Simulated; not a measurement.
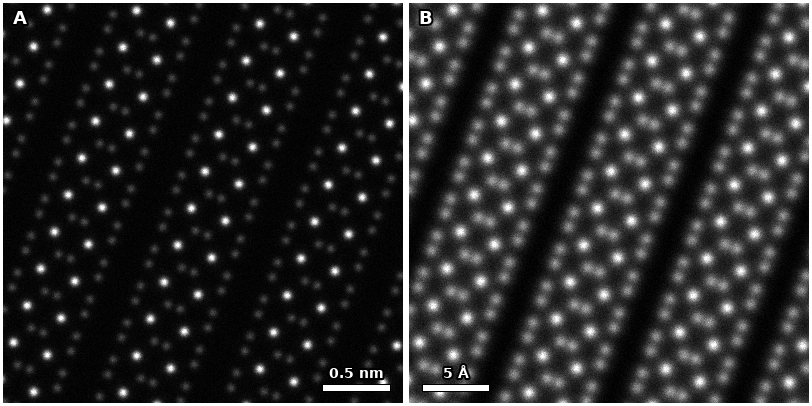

Two simulated images of the same area of ZrS₃ (P2_1/m, No. 11) along [110], with a probe of 0.50 Å. One is incoherent Z contrast (Z^1.6 per atom), the other the projected potential of neutral atoms blurred by the probe (iDPC-like, thin sample). Brightness is counted from the darkest point of the image. Shot noise was added. Atomic positions: the end point of a relaxation in a fixed cell with the program, DFT PBE+D3(BJ), scalar-relativistic, plane waves, PAW.

Q: Which panel is which, and how can one tell?

A is the Z-contrast image and B the potential image. The columns of 1 S per repeat reach about 23 % of the brightest peak (1 Zr) in A but about 56 % in B, mainly since the potential grows much more slowly with atomic number.

Time and hardware: the PBE+D3(BJ) relaxation behind this (8 atoms in its input) needed 49 s of wall time on 2 threads of Arm Neoverse V2, with a peak memory of 0.64 GiB. The host was shared, and the program was a development build.
